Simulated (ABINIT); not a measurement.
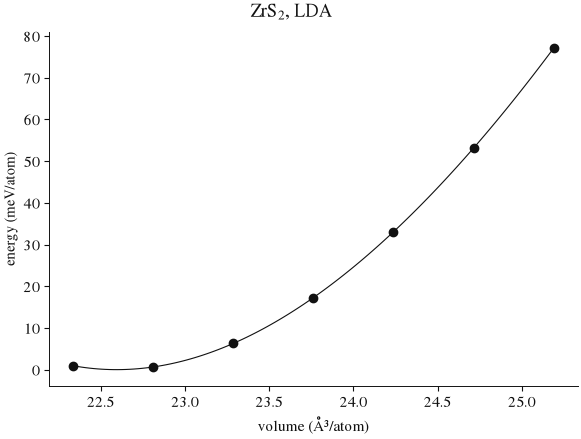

Plotted: energy against volume for ZrS₂, space group P-3m1 (No. 164).

Structure:
```xyz
3
Lattice="3.6914 0.0000 0.0000 -1.8457 3.1968 0.0000 0.0000 0.0000 6.0411" Properties=species:S:1:pos:R:3 pbc="T T T"
Zr    0.0000    0.0000    0.0000
S     0.0000    2.1312    1.4372
S     1.8457    1.0656    4.6038
```

Calculation (ABINIT 10.8.3): plane-wave DFT, no spin polarisation; energies at scaled volumes of the given cell, shape and fractions fixed, counted from the fit's minimum, third-order Birch-Murnaghan fit. Level: LDA.

k mesh 8×8×5; occupations Fermi–Dirac; smearing width 0.05 eV; potentials JTH PAW LDA v2.0; wave cutoff 408.2 eV; program settings ecut fine grid 816.342 eV.

This calculation gives: equilibrium volume 22.59 Å³/atom and bulk modulus 99.8 GPa.

Now Zr is replaced by Pt on all its sites, which gives PtS₂ in the same structure. The second calculation uses k mesh 9×9×5. How do these quantities change?

The equilibrium volume falls from 22.59 to 18.78 Å³/atom (−17 %) and the bulk modulus rises from 99.8 to 146.4 GPa (+47 %).

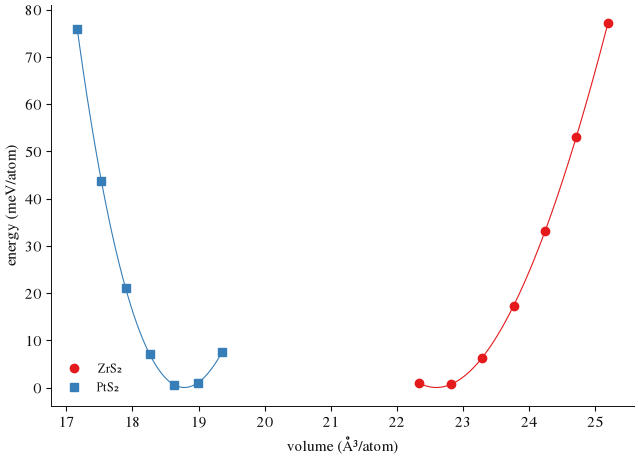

The two results together.

For ZrS₂, limits of the calculation: cutoff too low for stress; pressures at fixed basis lie under the slope of the energies; the cutoff is too low for a sound stress, which is left out; the atomic fractions, and in a volume scan the shape, are frozen while scaling, which makes layered, chain and framework solids too stiff.

For PtS₂, limits of the calculation: cutoff too low for stress; pressures at fixed basis lie under the slope of the energies; spin-orbit coupling left out, heavy elements; the cutoff is too low for a sound stress, which is left out; the atomic fractions, and in a volume scan the shape, are frozen while scaling, which makes layered, chain and framework solids too stiff.

V0 and the bulk modulus come from third-order Birch–Murnaghan fits.

Timing: of two timed runs behind this (LDA equation of state; inputs of 3 atoms), the shorter took 2.2 min of wall time and the longer 3.7 min, on one thread of Intel Xeon Platinum 8488C (Sapphire Rapids) or Intel Xeon at 2.7 GHz. Launch command: `abinit run.abi > log 2>&1`. The hosts were shared, so the times are rough.
